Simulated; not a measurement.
A series of calculations on SiO2

Part 1: Relaxation

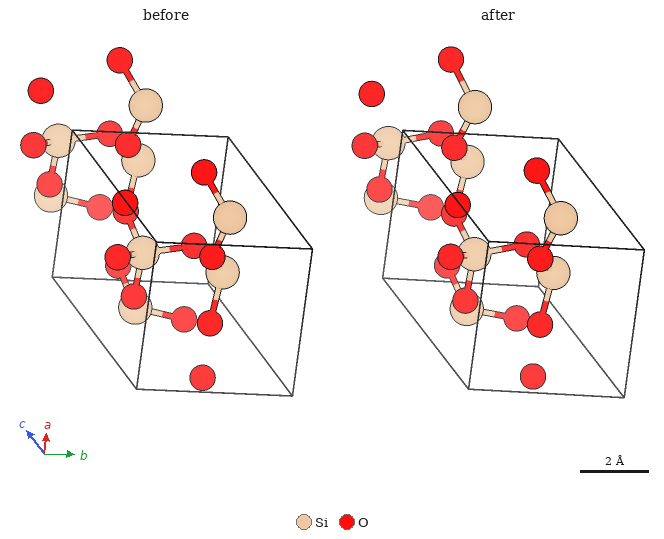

The structure of solid SiO2 (set up in Ama2) before (left) and after (right) a relaxation, at one scale.

The picture is a ball-and-stick view of the cell of the calculation, repeated 1 × 1 × 2 with one cell outlined, seen from a free direction.

Case: relaxed at 10 GPa.

Computed with an electronic-structure code, DFT LDA, scalar-relativistic, plane waves, PAW. Set-up: plane-wave cutoff 420 eV; k-point mesh 4 × 6 × 6; occupations gaussian; smearing width 0.02 eV; target pressure 10 GPa; no spin polarisation; cell and atoms relaxed; force threshold 0.008 eV/Å; at most 50 steps.

Describe what moved and what it gained.

Answer. Over 7 accepted moves (9 points after the start) the energy falls by 32.5 meV per atom. With the target pressure of 10 GPa, the enthalpy E + pV changes by −43.4 meV per atom. Largest force component: 1.5 eV/Å at the start, 0.00061 eV/Å at the end. The pressure goes from 24.10 to 9.99 GPa. At 2 points the geometry stayed and the basis and grid were re-selected for the new cell (energy shift of 0.6 meV per atom at most each time). The largest moves relative to the cell, 0.12 Å, are those of O atoms. Largest moves by element: O 0.12 Å, Si 0.02 Å. Cell: a 7.715 → 7.755 Å (+0.5 %), b = c 4.637 → 4.631 Å (−0.1 %), α 122.7° → 124.2°. Volume −1.5 %. Some distances before and after: O–Si 1.567 → 1.607 Å. Bond angles that change, for instance: Si–O–Si 126.5° → 119.9°, Si–O–Si 133.9° → 127.4°, Si–O–Si 130.0° → 123.7°. The space group stays Ama2 (No. 40).

Part 2: Relaxation

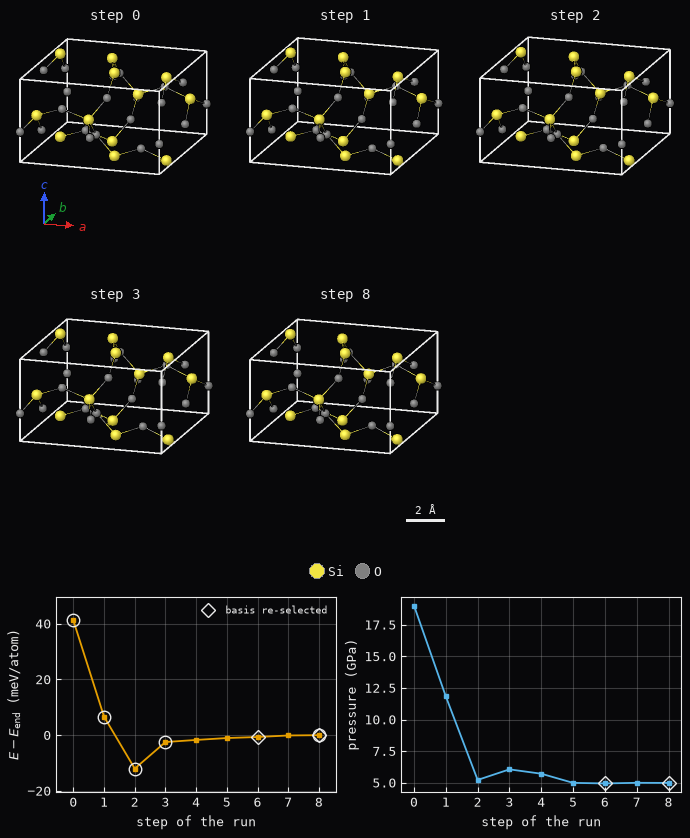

Frames of a relaxation of a crystal of SiO$_{2}$ (set up in Ama2), marked on the history of the run. The picture is a ball-and-stick view of the conventional cell (2 times the calculation's cell), seen slightly off an axis. Lengths and directions refer to the drawn axes.

Case: relaxed at 5 GPa.

The calculation used DFT LDA, scalar-relativistic, plane waves, PAW. (plane-wave cutoff 420 eV; k-point mesh 4 × 6 × 6; occupations gaussian; smearing width 0.02 eV; target pressure 5 GPa; no spin polarisation; cell and atoms relaxed; force threshold 0.008 eV/Å; at most 50 steps)

**Describe the path.**

After 6 accepted moves (8 points after the start) the energy has fallen by 41.2 meV per atom. With the target pressure of 5 GPa, the enthalpy E + pV changes by −45.0 meV per atom. The largest force component goes from 1.3 to 0.0021 eV/Å. Pressure: 19.02 GPa at the start and 4.99 GPa at the end. At 2 points the geometry stayed and the basis and grid were re-selected for the new cell (energy shift of 0.4 meV per atom at most each time). The largest moves relative to the cell, 0.13 Å, are those of O atoms. By element the largest moves are O 0.13 Å, Si 0.02 Å. The drawn cell changes as follows: a 7.875 → 7.923 Å (+0.6 %), b 8.340 → 8.360 Å (+0.2 %), c 4.648 → 4.565 Å (−1.8 %); the volume changes by −1.0 %. Some distances before and after: O–Si 1.567 → 1.610 Å. Among the angles between lasting bonds that change: Si–O–Si 134.8° → 126.5°, Si–O–Si 137.6° → 130.0°, Si–O–Si 140.8° → 133.9°. The space group stays Ama2 (No. 40). Cost: 3.8 min on 2 threads of Intel(R) Xeon(R) Processor @ 2.50GHz (Skylake/Cascade Lake), on a shared host, peak memory 0.52 GiB. From step 0 to 1: volume +2.8 %, energy −34.5 meV per atom. From step 1 to 2: O atoms move most (0.02 Å), volume +2.2 %, energy −18.6 meV per atom. From step 2 to 3: O atoms move most (0.10 Å), volume −4.8 %, energy +9.5 meV per atom. From step 3 to 8: O atoms move most (0.04 Å), volume −1.0 %, energy +2.5 meV per atom.

```json
{"step": "0", "E − E(0), meV/atom": "0.00", "largest force component, eV/Å": "1.3020", "pressure, GPa": "19.02", "volume, Å³/atom": "12.720", "note": ""}
{"step": "1", "E − E(0), meV/atom": "-34.54", "largest force component, eV/Å": "0.7810", "pressure, GPa": "11.83", "volume, Å³/atom": "13.074", "note": ""}
{"step": "2", "E − E(0), meV/atom": "-53.18", "largest force component, eV/Å": "0.2702", "pressure, GPa": "5.22", "volume, Å³/atom": "13.364", "note": ""}
{"step": "3", "E − E(0), meV/atom": "-43.64", "largest force component, eV/Å": "0.1728", "pressure, GPa": "6.06", "volume, Å³/atom": "12.723", "note": ""}
{"step": "4", "E − E(0), meV/atom": "-42.88", "largest force component, eV/Å": "0.1074", "pressure, GPa": "5.72", "volume, Å³/atom": "12.656", "note": ""}
{"step": "5", "E − E(0), meV/atom": "-42.21", "largest force component, eV/Å": "0.0054", "pressure, GPa": "4.99", "volume, Å³/atom": "12.620", "note": ""}
{"step": "6", "E − E(0), meV/atom": "-41.83", "largest force component, eV/Å": "0.0055", "pressure, GPa": "4.95", "volume, Å³/atom": "12.620", "note": "same geometry, new basis"}
{"step": "7", "E − E(0), meV/atom": "-41.28", "largest force component, eV/Å": "0.0021", "pressure, GPa": "5.00", "volume, Å³/atom": "12.598", "note": ""}
{"step": "8", "E − E(0), meV/atom": "-41.17", "largest force component, eV/Å": "0.0021", "pressure, GPa": "4.99", "volume, Å³/atom": "12.598", "note": "same geometry, new basis"}
```

Part 3: A change

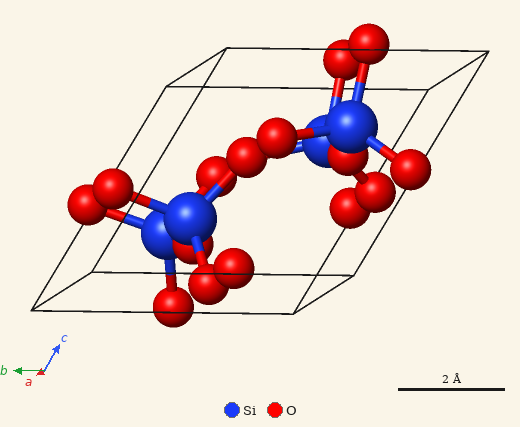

Reference structure: a crystal of SiO$_{2}$ (set up in Ama2). The picture is a ball-and-stick view of the cell of the calculation, seen from a free direction.

Method: DFT LDA, scalar-relativistic, plane waves, PAW. (plane-wave cutoff 420 eV; k-point mesh 4 × 6 × 6; occupations gaussian; smearing width 0.02 eV; no spin polarisation)

Now this is done to it. The crystal is put under a hydrostatic pressure of 5 GPa. Cell and atoms are relaxed at that pressure.

> What is the effect?

The volume changes by −15.7 %, with a 8.253 → 7.923 Å (−4.0 %), b = c 5.034 → 4.762 Å (−5.4 %), α 121.0° → 122.7°. The largest moves relative to the cell, 0.27 Å, are those of O atoms. By element the largest moves are O 0.27 Å, Si 0.03 Å. The space group stays Ama2 (No. 40). Energy change: +31.1 meV per atom. Pressure: 0.0 GPa before, 5.0 GPa after.

The changed structure in the same view:

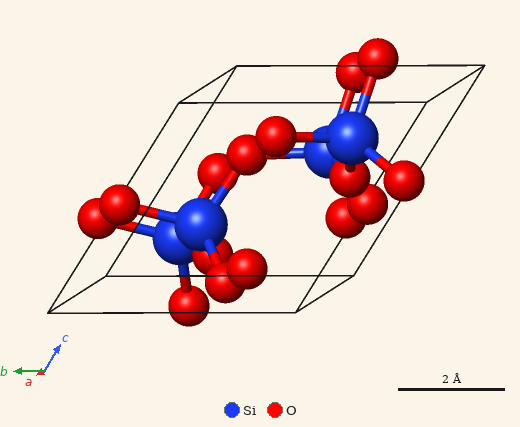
